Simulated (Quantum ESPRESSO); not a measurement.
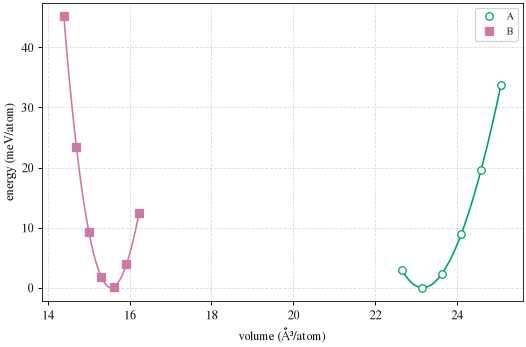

The figure compares two calculations of the energy against volume, each curve from its own zero. The first is for CeS, space group Fm-3m (No. 225).

The cell holds 2 atoms.

Calculation (Quantum ESPRESSO 7.5): plane-wave DFT, collinear spins; energies at scaled volumes of the given cell, shape and fractions fixed, counted from the fit's minimum, third-order Birch-Murnaghan fit. Level: PBE, collinear spin.

k mesh 8×8×8; occupations Fermi–Dirac; smearing width 0.05 eV; potentials SSSP 1.3 efficiency PBE; wave cutoff 748.3 eV; density cutoff 5987 eV.

In the second, S is replaced by O on all its sites, which gives CeO in the same structure.

> Which of A and B is the second calculation, and what did the change do?

B. The equilibrium volume falls from 23.17 to 15.55 Å³/atom (−33 %) and the bulk modulus rises from 81.1 to 145.0 GPa (+79 %).

For both, limits of the calculation: may lie on a higher state.

V0 and the bulk modulus come from third-order Birch–Murnaghan fits.

Of two timed runs behind this (PBE equation of state; inputs of 2 atoms), the shorter took 9.2 min of wall time and the longer 16 min, on one thread of Arm Neoverse V1 or Arm Neoverse V2. Launch command: `OMP_NUM_THREADS=1 pw.x -in pw.in > pw.out`. The hosts were shared with other jobs.
